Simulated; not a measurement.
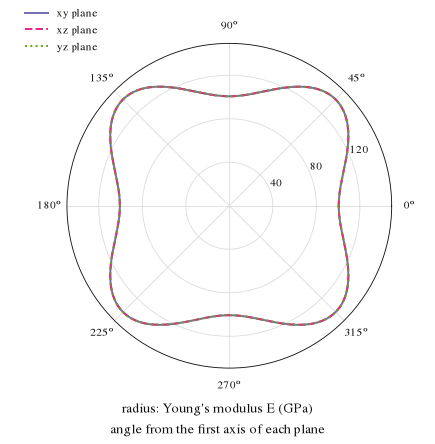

The plot gives the computed Young's modulus as a function of direction in the xy, xz and yz planes.

Computed with an electronic-structure code: all-electron LAPW DFT, no spin polarisation; elastic constants in Voigt order on the axes of the given cell. Level: LDA.

### For which of these solids was it computed?
A. CaO, Fm-3m (No. 225), 13.9 Å³/atom
B. KBr, Fm-3m (No. 225), 35.9 Å³/atom
C. GaP, F-43m (No. 216), 20.2 Å³/atom

C, GaP: E along x, y, z: 101, 101, 101 GPa. The others give: KBr, E along x, y, z: 27.1, 27.1, 27.1 GPa; CaO, E along x, y, z: 166, 166, 166 GPa.

For CaO, limits of the calculation: cell stressed by over 3 GPa.

Cost: 3 timed runs behind this (LDA elastic-constant; inputs of 2 atoms) needed 12 s to 2.6 min of wall time each, on one thread of various Arm Neoverse and Intel Xeon processors. The hosts were shared, and the program was a development build.
